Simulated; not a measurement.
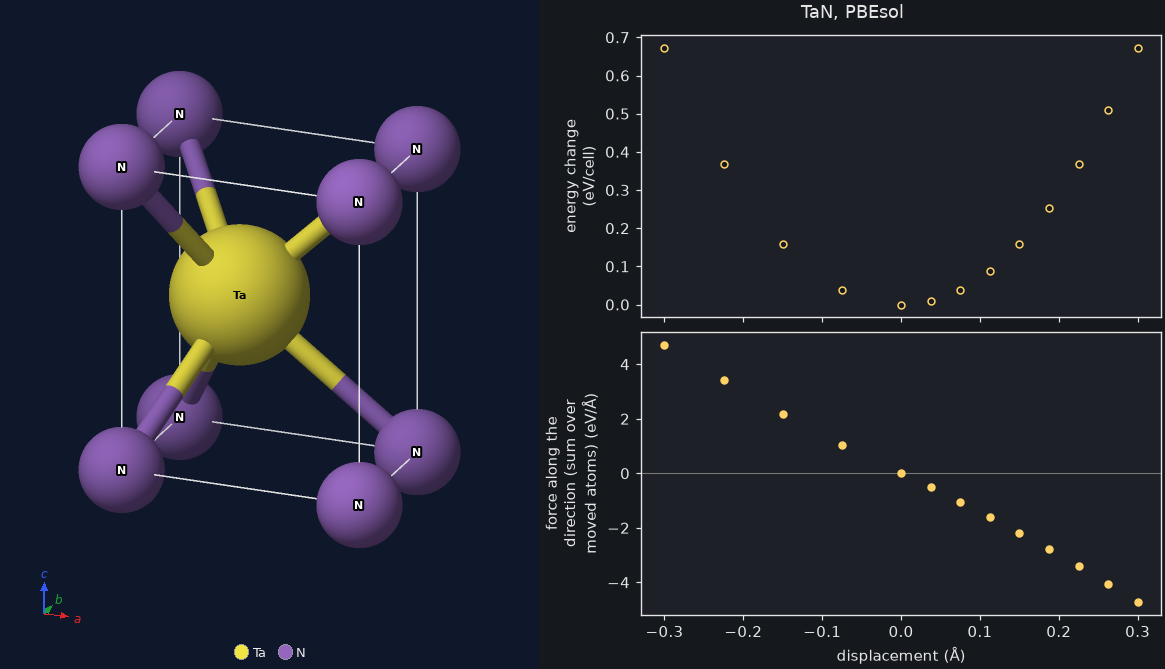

**Figure.** Energy change and force along the direction (sum over moved atoms) against displacement for TaN, space group P-6m2 (No. 187). The cell is drawn beside the plot.

The points at displacement −0.225, −0.075, 0.15 and 0.3 follow from computed ones by symmetry.

The energy rises on both sides of the starting structure, which is therefore the lowest of these points. The energy change is 0.6733 eV/cell at displacement −0.3000 Å and 0.6733 eV/cell at 0.3000 Å; the lowest computed point is at displacement 0.0000 Å (0.0000 eV/cell), and no other minimum shows. The force along the direction (sum over moved atoms) falls from 4.72 eV/Å at displacement −0.3000 Å to −4.72 eV/Å at 0.3000 Å, and changes sign near 0.000 Å. The harmonic force constant k (E = k x²/2 near the start) is 13.8 eV/Å².

How it was computed, with an electronic-structure code: all atoms of one element of a crystal moved along a line, all else fixed, by plane-wave density functional theory with PAW datasets, free energies less that of the undisturbed cell; scalar-relativistic. Level: PBEsol, no spin polarisation.

- wave cutoff: 420 eV
- k mesh: 18×18×16
- occupations: Gaussian
- smearing width: 0.15 eV
- k shift: (0, 0, 0) (mesh steps)
- start: as given
- moved element: N
- direction: (0, 0, 1) (Cartesian unit vector)

Starting cell:
```
CELL_PARAMETERS angstrom
2.93800 0.00000 0.00000
-1.46900 2.54438 0.00000
0.00000 0.00000 2.88300
ATOMIC_POSITIONS crystal
Ta 0.33333 0.66667 0.50000
N 0.00000 0.00000 0.00000
```

Limits of the calculation: reference crystal is not relaxed.

Timing: 9 of the runs behind this (PBEsol single point; inputs of 2 atoms) took 8.9 to 14 s of wall time each (median 9.7 s), on one thread of Arm Neoverse V2. Launch command: `dft run input.yaml --threads 1 --pin off --max-ram 2560MiB --backend cpu --events-out ev --progress --plain --runs-dir out`. The hosts were shared with other jobs. The program was a development build.
